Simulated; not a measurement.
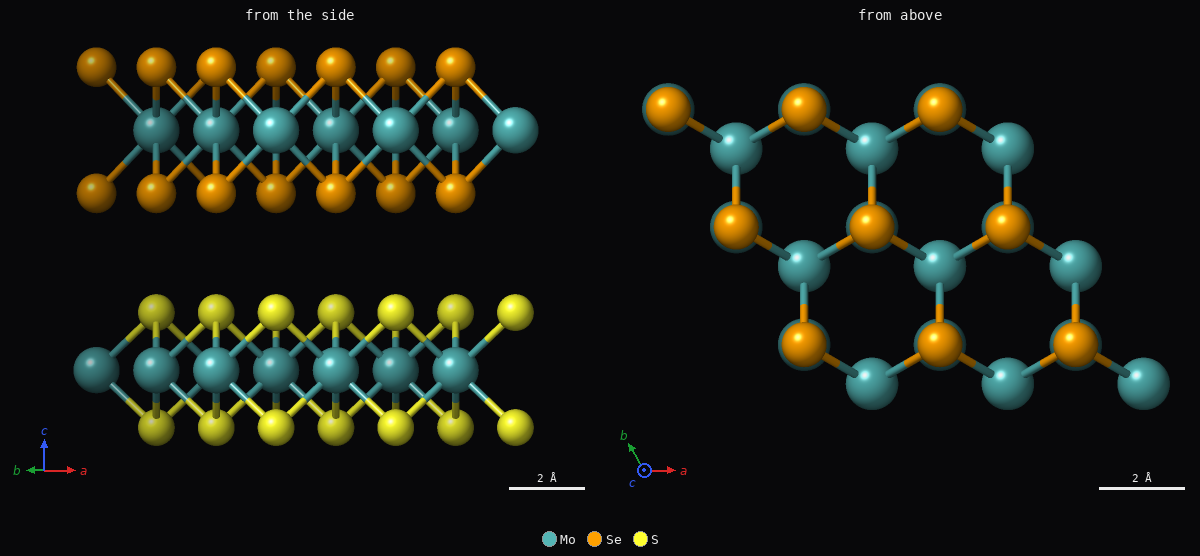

A ball-and-stick picture of a periodic slab, seen from the side and from above. The surface normal points up in side views; the vacuum is left out. 3×3 cells are drawn in the plane, with atoms at the edges repeated.

The cell holds 2 Mo, 2 Se, 2 S.

### Are the two faces alike, and what ends them?

The top face ends in Se, the bottom face in S. The faces differ, so the slab can carry a dipole.

### How thick is it?

About 10 Å from the lowest to the highest atom.

### Go down through the slab and list the planes.

Six planes: Se / Mo / Se / S / Mo / S.

Starting structure: a structure listed in the Materials Project. It was relaxed at fixed volume with DFT PBEsol, scalar-relativistic, plane waves, PAW.

Run time: the PBEsol fixed-volume relaxation behind this needed 2.4 min (wall time) on 2 threads of Intel Xeon Platinum 8488C (Sapphire Rapids). Shared host; development build.
